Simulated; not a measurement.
# SnSe$_{2}$: geometry relaxation

System: SnSe$_{2}$ (slab, 3 atoms in the cell).
Method: DFT PBE+D3(BJ), scalar-relativistic, plane waves, PAW, no spin polarisation.

The structure derives from an entry of the Crystallography Open Database. It belongs to a series of runs on one base structure; here: strain along x +0.020, atoms relaxed. Figures and captions count atoms from 1; the log counts them from 0 in places.

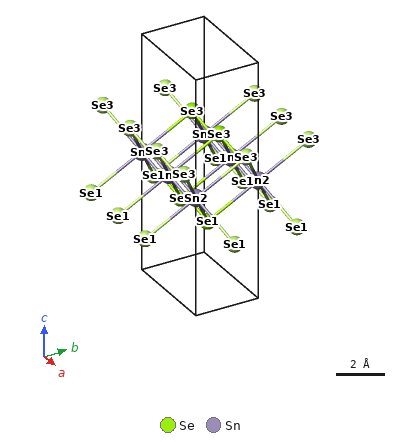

The input geometry (ball-and-stick view of the 2 × 1 repeat of the cell, with the vacuum cut short, seen slightly off an axis; neighbours outside the cell are drawn fainter; atoms are numbered from 1 in the order of the input). An atom can appear more than once, as a periodic image. Near neighbours in the periodic cell (some may lie outside the picture): Se has 3 Sn at 2.73 to 2.75 Å; Sn has 6 Se at 2.73 to 2.75 Å.

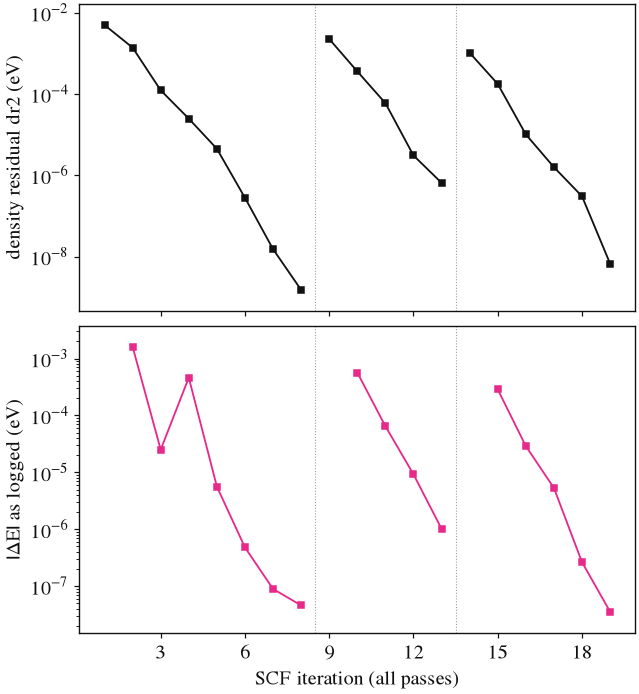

Convergence of the self-consistent field: density residual dr2 and size of the energy change against the SCF iteration. The dotted lines part the SCF passes of the relaxation: geometry steps, rejected trials and re-solves on a re-selected basis. The passes take 8, 5 and 6 iterations.

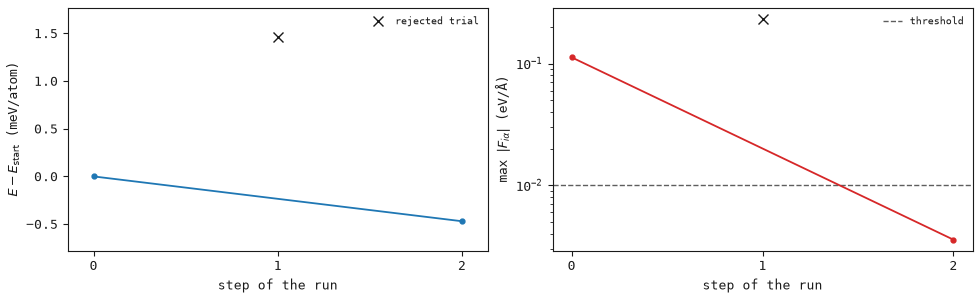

Progress of the relaxation, step by step (the first geometry is step 0 here and step 1 in the log). Over 2 geometry steps the energy falls by 0.5 meV per atom. Largest force component: 0.11 eV/Å at the start, 0.0036 eV/Å at the end. The line search rejected the trial step at point 1 (counted from 0) and went back. The largest moves, 0.012 Å, are those of Se1 and Se3. Sn stays in place. The lattice vectors keep their values. Among the contacts that change: Se1–Sn2 2.754 → 2.746 Å. (Atoms are counted from 1 in the order of the input.)

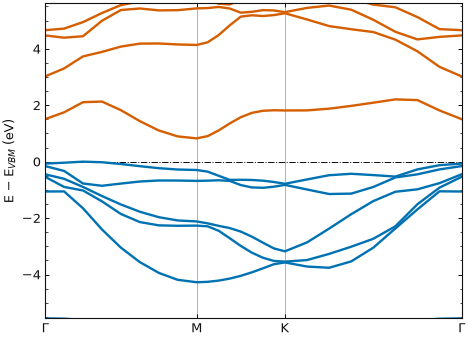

Band structure along Γ–M–K–Γ, with energies from the valence-band top. There is a gap of 0.82 eV on this path, indirect, from between Γ and M to M.

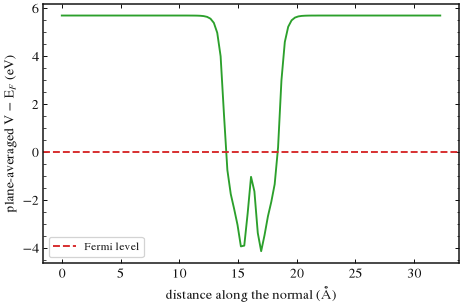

Plane average of the electrostatic potential energy of an electron across the cell, from the Fermi level. The vacuum level lies 5.68 eV above the Fermi level.

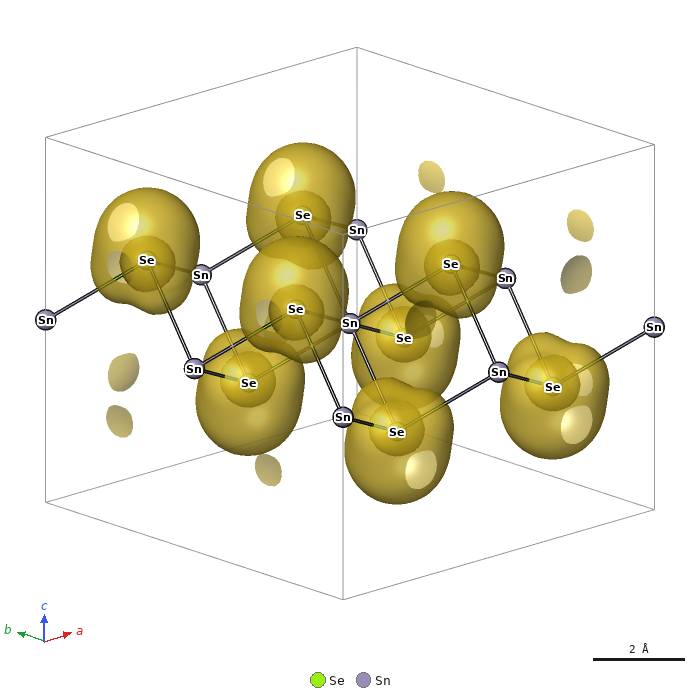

Isosurface of the electron localisation function at 0.7 (yellow), seen at an oblique angle. Core shells and regions of very low density are left out. Sticks mark near contacts. Along the contacts the grid gives the following. Sn–Se (2.72 Å): the ELF is about 0.60 at the midpoint. The plotted fields are those of the smooth pseudo-waves, so they aren't physical inside the PAW spheres.

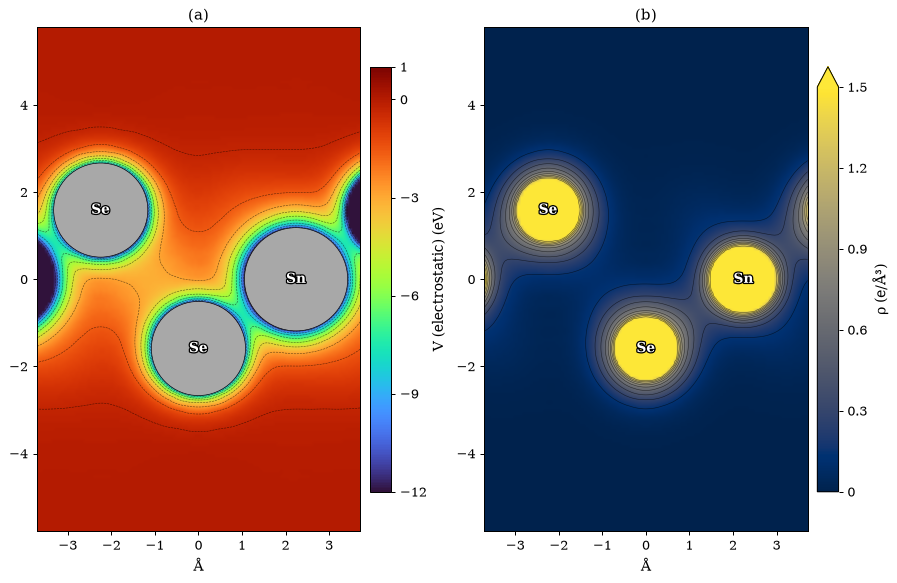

(a) electrostatic potential energy of an electron; (b) valence electron density on the (110) plane of the calculation cell, a cut from vacuum to vacuum. Grey discs, where drawn, cover atomic cores. Sn–Se (2.75 Å): ρ is about 0.37 e/Å³ halfway. The density dies away to nearly zero in the vacuum.

The input and output of the run follow.

### Input file
```yaml
crystal:
  lattice:
    - [3.9011726547, 0.0, 0.0]
    - [-1.9505863274, 3.3122692387, 0.0]
    - [0.0, 0.0, 32.3760079986]
  atoms:
    - { symbol: Se, position: [0.6666666667, 0.3333333333, 0.4505636621] }
    - { symbol: Sn, position: [0.0, 0.0, 0.5] }
    - { symbol: Se, position: [0.3333333333, 0.6666666667, 0.5494363379] }
  periodic: [true, true, false]
basis:
  ecutwfc: 420
kpoints:
  mp_grid: { grid: [12, 12, 1] }
  band_path:
    path:
      - [0, 0, 0]
      - [0.5, 0, 0]
      - [0.3333333333333, 0.3333333333333, 0]
      - [0, 0, 0]
    npoints: 8
hamiltonian:
  xc: pbe
  dispersion: d3bj
scf:
  occupations: { method: gaussian, width: 0.02 }
output:
  forces: true
  stress: true
  eigenvalues: true
  write_density: true
  write_potential: true
  elf: true
  volumetric_format: npy
relax:
  adjacent_minimum: "off"
  f_tol: 0.01
  max_steps: 40
```

Command:
```bash
dft run input.yaml --threads 2 --pin off --max-ram 5120MiB --backend cpu --events-out ev --progress --plain --runs-dir out
```

### Log
```
Warning: output.stress: scf.convergence.dr2_threshold = 1e-7 eV (the SCF's general default) is looser than the 3e-10 eV advised for a printed stress (1e-10 eV for each atom of the cell: 3). What an SCF threshold leaves in a stress goes as its square root, and in the free energy as the threshold itself, and one threshold admits the most on a small cell: of the crystals measured, under no hybrid functional and no lock of the moments, on runs that ended without the residual-converged pass, on stresses that held no estimate of that error, the worst erred by over 100 MPa in a component at 1e-7 eV an atom and by under 5 at 1e-10. Every solve of this run answers to scf.convergence.dr2_threshold, and the tensor of one is reported: a single SCF on the reported geometry and on this run's grids (its basis.xc_grid and basis.ecutrho_ratio typed), with scf.convergence.dr2_threshold at 3e-10 eV or tighter, prints it and tightens no other solve. Else set scf.convergence.dr2_threshold to 3e-10 eV or tighter. The threshold is an SCF's pass mark: one that does not reach it within its budget of iterations ends unconverged, or closes short of it on a stop that the run arms, and scf.convergence.dr2_threshold's page says what that costs each kind of run
Engine: dft, x86_64-unknown-linux-gnu
Pseudopotentials: kind: paw
Pseudopotential: Se, paw, valence charge 16, recommended cutoff 420 eV (normal), Se.paw
Pseudopotential: Sn, paw, valence charge 14, recommended cutoff 420 eV (normal), Sn.paw
Functional definition: PBE
  parameter kappa = 0.804
  parameter beta = 0.06672455060314922
  exchange = pbe_x(kappa = kappa, mu = beta*pi^2/3)
  correlation = pbe_c(beta = beta)
Crystal: 3 atoms, lattice volume = 418.354 Å³
Basis set: ecut = 420 eV, 8241 PW (Γ), exchange–correlation on 54×54×450 points (8 copies of the dense FFT grid, shifted against one another)
Bands: 28, of which v1, the nominal top of the filled ones, is band 23 counted from 1 (22 counted from 0)
Symmetry: 4 space group operations
Space group: C2/m (ITA 12), of the structure as read, at distance tolerance 7.5e-5 Å
k-points: 43 of 144
Non-local potential: Se, projectors of the file, l = 0: 2, l = 1: 2, l = 2: 3, l = 3: 1
Non-local potential: Sn, projectors of the file, l = 0: 2, l = 1: 2, l = 2: 2, l = 3: 2
PAW form: soft (Blöchl's): semilocal exchange-correlation on the pseudo side does not see the compensation charge
PAW one-centre angular grid: Se, 590 points (default); XC on 64 Gauss nodes
PAW one-centre angular grid: Sn, 590 points (default); XC on 64 Gauss nodes
Initial density: superposition of atomic densities (neutral atoms: chi_scale 0, normalization atom), corrected by the library's trained network
Initial wavefunctions: pseudopotential atomic-orbital guess
Functional: x = pbe(κ = 0.804, μ = 0.2195149727645171), c = pbe(β = 0.06672455060314922)
SCF iter   1: F=—  HF=-16964.124465 eV  |F-HF|=—  |Δ(HF+E_count)|=         —  Δρ=6.98e-4  dr2=4.97e-3  ethr=1.77e-3  ⟨swp⟩=16.5  Hψ=8561  notcnv=0
preconditioner: auto → Resta (q_TF=auto, 1.888 Å⁻¹)  ε∞=1.6  [insulator: Δε(μ)=0.675 eV  Ē_g=9.561 eV  σ=0.020 eV  W_gap=1.00  n_scr=30 (ndim 8)  ℏωp=7.3 eV  f_vac=0.787  D(μ)=0.00/eV (n_scr^D=0)  ε∞_Penn≈1.6  vacuum switching on, ρ_ref=6.6e-3 e/Å³]
SCF iter   2: F=—  HF=-16964.122851 eV  |F-HF|=—  |Δ(HF+E_count)|=   1.61e-3  Δρ=3.88e-4  dr2=1.38e-3  ethr=1.08e-5  ⟨swp⟩=4.4  Hψ=3562  notcnv=0  defer=43
SCF iter   3: F=—  HF=-16964.122876 eV  |F-HF|=—  |Δ(HF+E_count)|=   2.51e-5  Δρ=2.03e-4  dr2=1.23e-4  ethr=3.00e-6  ⟨swp⟩=2.3  Hψ=1580  notcnv=0  defer=43
SCF iter   4: F=—  HF=-16964.123339 eV  |F-HF|=—  |Δ(HF+E_count)|=   4.62e-4  Δρ=8.37e-5  dr2=2.47e-5  ethr=2.67e-7  ⟨swp⟩=3.1  Hψ=2259  notcnv=0  defer=43
SCF iter   5: F=—  HF=-16964.123333 eV  |F-HF|=—  |Δ(HF+E_count)|=   5.64e-6  Δρ=3.44e-5  dr2=4.48e-6  ethr=5.36e-8  ⟨swp⟩=2.7  Hψ=1832  notcnv=0  defer=43
iter 6 did not close the SCF: its close was put off until two iterations running show no level that it waits for move by more than its bar (scf_convergence_deferred on its scf_iter line)
SCF iter   6: F=-16964.123333 eV  HF=-16964.123334 eV  |F-HF|=2.52e-7  |Δ(HF+E_count)|=   4.81e-7  Δρ=7.72e-6  dr2=2.79e-7  ethr=5.43e-9  ⟨swp⟩=25.4  Hψ=14439  notcnv=0
iter 7 did not close the SCF: its close was put off until two iterations running show no level that it waits for move by more than its bar (scf_convergence_deferred on its scf_iter line)
SCF iter   7: F=-16964.123334 eV  HF=-16964.123334 eV  |F-HF|=4.86e-8  |Δ(HF+E_count)|=   8.96e-8  Δρ=1.79e-6  dr2=1.52e-8  ethr=6.06e-10  ⟨swp⟩=12.0  Hψ=9807  notcnv=0
SCF iter   8: F=-16964.123334 eV  HF=-16964.123334 eV  |F-HF|=9.01e-9  |Δ(HF+E_count)|=   4.61e-8  Δρ=5.62e-7  dr2=1.51e-9  ethr=3.31e-11  ⟨swp⟩=10.0  Hψ=8405  notcnv=0
SCF 1 converged in 8 iterations: F = -16964.123334 eV  dr2 = 1.51e-9
  greatest PAW one-centre occupation: 1.000 electrons in one spin orbital (limit 2), on the Se atom at site 2 (counted from 0), in its partial waves of l = 2
relax step   1: F+E_penalty+E_count = -16964.12333358 eV  Δ(F+E_penalty+E_count) = +0.000e0 eV  max|allowed force component| = 1.124e-1 eV/Å  Δτ_max = 0.0000 Å  (8 SCF iters, dr2 threshold 2.50e-6 eV, accepted)
Initial density: handed on by an earlier stage of this run
Initial wavefunctions: those handed on with the density
iter 1 solved again at ethr=4.94e-6 eV; its pass at ethr=3.10e-3 eV (dr2=2.27e-3 eV) is discarded
SCF iter   1: F=—  HF=-16964.119589 eV  |F-HF|=—  |Δ(HF+E_count)|=         —  Δρ=7.36e-4  dr2=2.25e-3  ethr=4.94e-6  ⟨swp⟩=3.0  Hψ=4756  notcnv=0  defer=43
preconditioner: auto → Resta (q_TF=auto, 1.888 Å⁻¹)  ε∞=1.6  [insulator: Δε(μ)=0.758 eV  Ē_g=9.673 eV  σ=0.020 eV  W_gap=1.00  n_scr=30 (ndim 8)  ℏωp=7.3 eV  f_vac=0.789  D(μ)=0.00/eV (n_scr^D=0)  ε∞_Penn≈1.6  vacuum switching on, ρ_ref=6.8e-3 e/Å³]
SCF iter   2: F=—  HF=-16964.119022 eV  |F-HF|=—  |Δ(HF+E_count)|=   5.68e-4  Δρ=3.11e-4  dr2=3.59e-4  ethr=4.88e-6  ⟨swp⟩=2.0  Hψ=1654  notcnv=0  defer=43
SCF iter   3: F=—  HF=-16964.118957 eV  |F-HF|=—  |Δ(HF+E_count)|=   6.49e-5  Δρ=8.22e-5  dr2=5.94e-5  ethr=7.81e-7  ⟨swp⟩=3.6  Hψ=2163  notcnv=0  defer=43
SCF iter   4: F=—  HF=-16964.118948 eV  |F-HF|=—  |Δ(HF+E_count)|=   9.25e-6  Δρ=2.56e-5  dr2=3.07e-6  ethr=1.29e-7  ⟨swp⟩=3.2  Hψ=1824  notcnv=0  defer=43
SCF iter   5: F=-16964.118948 eV  HF=-16964.118949 eV  |F-HF|=4.15e-7  |Δ(HF+E_count)|=   1.02e-6  Δρ=9.97e-6  dr2=6.50e-7  ethr=1.72e-9  ⟨swp⟩=24.8  Hψ=14038  notcnv=0
SCF 2 converged in 5 iterations: F = -16964.118948 eV  dr2 = 6.50e-7
relax step   2: F+E_penalty+E_count = -16964.11894813 eV  Δ(F+E_penalty+E_count) = +4.385e-3 eV  max|allowed force component| = 2.341e-1 eV/Å  Δτ_max = 0.0375 Å  (5 SCF iters, dr2 threshold 7.89e-7 eV, rejected (line search))
SCF iter   1: F=—  HF=-16964.125055 eV  |F-HF|=—  |Δ(HF+E_count)|=         —  Δρ=5.04e-4  dr2=1.03e-3  ethr=2.24e-5  ⟨swp⟩=5.2  Hψ=3061  notcnv=0  defer=43
preconditioner: auto → Resta (q_TF=auto, 1.888 Å⁻¹)  ε∞=1.6  [insulator: Δε(μ)=0.704 eV  Ē_g=9.598 eV  σ=0.020 eV  W_gap=1.00  n_scr=30 (ndim 8)  ℏωp=7.3 eV  f_vac=0.787  D(μ)=0.00/eV (n_scr^D=0)  ε∞_Penn≈1.6  vacuum switching on, ρ_ref=6.7e-3 e/Å³]
SCF iter   2: F=—  HF=-16964.124767 eV  |F-HF|=—  |Δ(HF+E_count)|=   2.87e-4  Δρ=2.17e-4  dr2=1.76e-4  ethr=2.24e-6  ⟨swp⟩=2.0  Hψ=1951  notcnv=0  defer=43
SCF iter   3: F=—  HF=-16964.124738 eV  |F-HF|=—  |Δ(HF+E_count)|=   2.90e-5  Δρ=4.23e-5  dr2=1.01e-5  ethr=3.83e-7  ⟨swp⟩=3.4  Hψ=2125  notcnv=0  defer=43
SCF iter   4: F=—  HF=-16964.124744 eV  |F-HF|=—  |Δ(HF+E_count)|=   5.33e-6  Δρ=1.40e-5  dr2=1.58e-6  ethr=2.20e-8  ⟨swp⟩=4.0  Hψ=2584  notcnv=0  defer=43
SCF iter   5: F=—  HF=-16964.124744 eV  |F-HF|=—  |Δ(HF+E_count)|=   2.65e-7  Δρ=5.85e-6  dr2=3.04e-7  ethr=3.43e-9  ⟨swp⟩=3.7  Hψ=2293  notcnv=0  defer=43
SCF iter   6: F=-16964.124744 eV  HF=-16964.124744 eV  |F-HF|=1.47e-8  |Δ(HF+E_count)|=   3.57e-8  Δρ=1.38e-6  dr2=6.70e-9  ethr=2.17e-10  ⟨swp⟩=22.9  Hψ=11483  notcnv=0
SCF 3 converged in 6 iterations: F = -16964.124744 eV  dr2 = 6.70e-9
relax step   3: F+E_penalty+E_count = -16964.12474390 eV  Δ(F+E_penalty+E_count) = -1.410e-3 eV  max|allowed force component| = 3.569e-3 eV/Å  Δτ_max = 0.0122 Å  (6 SCF iters, accepted)
NSCF: frozen V_eff on 25 k-points
SCF converged after 6 iterations
Free energy (F): -16964.124744 eV
Harris-Foulkes:  -16964.124744 eV  (|F-HF|=1.47e-8)
Internal energy: -16964.124744 eV  (E = F + TS)
E sigma→0 (E₀):  -16964.124744 eV
Fermi energy:    -5.684417 eV
--- Per-component energies (eV) ---
  E_band       = -1499.907908
  E_kinetic    = 423.246959
  E_local      = -101710.009275  (includes V_loc(G=0)·N_el)
  E_nonlocal   = -1222.408955
  E_hartree    = 50612.192948
  E_xc         = -588.900548
  E_vxc        = -290.035996  (∫ρ·V_xc dr)
  E_paw        = -7963.832380  (= ΣΔE_a)
  E_vpaw       = 74.914699  (= ΣTr[D̂ρ^β])
  E_aug_tail   = -0.001208  (compensation charges beyond the density's cutoff)
  E_ewald      = 43486.330912
  E_disp       = -0.743197  (pairwise vdW)
  E_smearing   = -0.000000  (= −TS)
  E_closure    = -0.000000  (closes the sum)
  Σ components = -16964.124744   (vs F -16964.124744, Δ=0.00e0)
--- Forces (eV/Å), atoms counted from 1 ---
  atom   1  Se     0.00000000    -0.00356877     0.00289834
  atom   2  Sn     0.00000000     0.00000000     0.00000000
  atom   3  Se    -0.00000000     0.00356877    -0.00289834
  max |Σ_I F_I| component: 4.34e-19 eV/Å
--- 2D stress c σ (N/m, compression-positive) ---
       -1.186533      -0.000000      -0.000000
       -0.000000      -0.309291       0.000000
        0.000000       0.000000       0.000000
  P = ½ c Tr σ = -0.7479 N/m
--- Band table (eV; the first three rows and the last of 43) ---
  k-point 0: bands = ["-52.6919", "-52.6919", "-52.6915", "-52.6914", "-52.6595", "-52.6594", "-52.6593", "-52.6591", "-52.6474", "-52.6473", "-27.1627", "-27.1565", "-27.1264", "-27.1191", "-27.1145", "-19.4165", "-18.1269", "-11.5824", "-7.0857", "-6.5640", "-6.4754", "-6.1845", "-6.0957", "-4.5217", "-3.0064", "-1.5539 (-1.5539°)", "-1.3674", "-0.4049"]
  k-point 1: bands = ["-52.6919", "-52.6919", "-52.6914", "-52.6914", "-52.6595", "-52.6594", "-52.6593", "-52.6591", "-52.6474", "-52.6473", "-27.1602", "-27.1588", "-27.1251", "-27.1206", "-27.1144", "-19.3513", "-18.0814", "-11.5992", "-7.0977", "-7.0381", "-6.8070", "-6.4676", "-6.1135", "-4.1374", "-2.6117", "-1.5090 (-1.5090°)", "-1.3882", "-0.3123"]
  k-point 2: bands = ["-52.6919", "-52.6919", "-52.6913", "-52.6913", "-52.6595", "-52.6594", "-52.6593", "-52.6591", "-52.6473", "-52.6472", "-27.1661", "-27.1536", "-27.1264", "-27.1188", "-27.1137", "-19.1604", "-17.9555", "-11.6847", "-8.1169", "-7.2433", "-7.2099", "-6.9405", "-6.1124", "-3.8755", "-2.2961", "-1.0533 (-1.0533°)", "-1.0003", "-0.1495"]
  k-point 42: bands = ["-52.6916", "-52.6916", "-52.6913", "-52.6912", "-52.6596", "-52.6595", "-52.6593", "-52.6592", "-52.6471", "-52.6471", "-27.1840", "-27.1550", "-27.1229", "-27.1168", "-27.0992", "-18.0710", "-17.5430", "-12.7914", "-9.7474", "-9.2602", "-8.4550", "-7.1911", "-6.4895", "-4.0697", "-1.1975", "-0.4204", "0.1945", "1.4865"]
  ° read free of the cell's end (the report's vacuum.weakly_bound_levels)
--- Relaxed structure (3 steps of the walk, 2 accepted, 0 SCFs on fresh bases) ---
  F+E_penalty+E_count = -16964.12474390 eV   max|allowed force component| = 3.569e-3 eV/Å
  cell:  # Å, volume = 418.3542 Å³
    - [3.9011726547, 2.9444797171352397e-11, 0.0]
    - [-1.950586327375, 3.3122692386852775, 0.0]
    - [0.0, 0.0, 32.3760079986]
  atoms:
    - { symbol: Se, position: [0.6663466123321593, 0.3326932246643182, 0.45093323610179525] }
    - { symbol: Sn, position: [0.0, 0.0, 0.49999999999999994] }
    - { symbol: Se, position: [0.33365338766784075, 0.6673067753356816, 0.5490667638982047] }
```

### Trajectory as extended XYZ (Å, eV, eV/Å), 3 frames, from step=1 to step=3
```
3
Lattice="3.9012 0.0000 0.0000 -1.9506 3.3123 0.0000 0.0000 0.0000 32.3760" Properties=species:S:1:pos:R:3:forces:R:3 step=1 energy=-16964.12333
Se    1.9506    1.1041   14.5875    0.0000  -0.0093   0.1124
Sn    0.0000    0.0000   16.1880    0.0000   0.0000   0.0000
Se    0.0000    2.2082   17.7886    0.0000   0.0093  -0.1124
3
Lattice="3.9012 0.0000 0.0000 -1.9506 3.3123 0.0000 0.0000 0.0000 32.3760" Properties=species:S:1:pos:R:3:forces:R:3 step=2 energy=-16964.11895 accepted=F
Se    1.9506    1.0993   14.6246    0.0000   0.0040  -0.2341
Sn    0.0000    0.0000   16.1880    0.0000   0.0000   0.0000
Se    0.0000    2.2130   17.7514    0.0000  -0.0040   0.2341
3
Lattice="3.9012 0.0000 0.0000 -1.9506 3.3123 0.0000 0.0000 0.0000 32.3760" Properties=species:S:1:pos:R:3:forces:R:3 step=3 energy=-16964.12474
Se    1.9506    1.1020   14.5994    0.0000  -0.0036   0.0029
Sn    0.0000    0.0000   16.1880    0.0000   0.0000   0.0000
Se    0.0000    2.2103   17.7766    0.0000   0.0036  -0.0029
```

### Key numbers

- outcome: converged
- electrons treated: 46
- free energy: −16964.1247 eV
- vacuum level above the Fermi level, top face: 5.68 eV
- vacuum level above the Fermi level, bottom face: 5.68 eV
- Fermi energy: −5.684 eV
- gap on the k-point mesh: 0.70 eV
- gap on the band path: 0.83 eV
- final volume: 418.35 Å³
- vacuum level above the Fermi level (upper face): 5.68 eV
- largest force (length of the vector) at the end: 0.005 eV/Å
- hardware: 2 threads of Intel Xeon @ 2.70GHz, 189 GiB of memory available, shared host
- wall time: 74 s (CPU time 2.4 min)
- peak memory: 0.87 GiB

### Notes

The program warns: the SCF threshold is looser than advised for the printed stress.
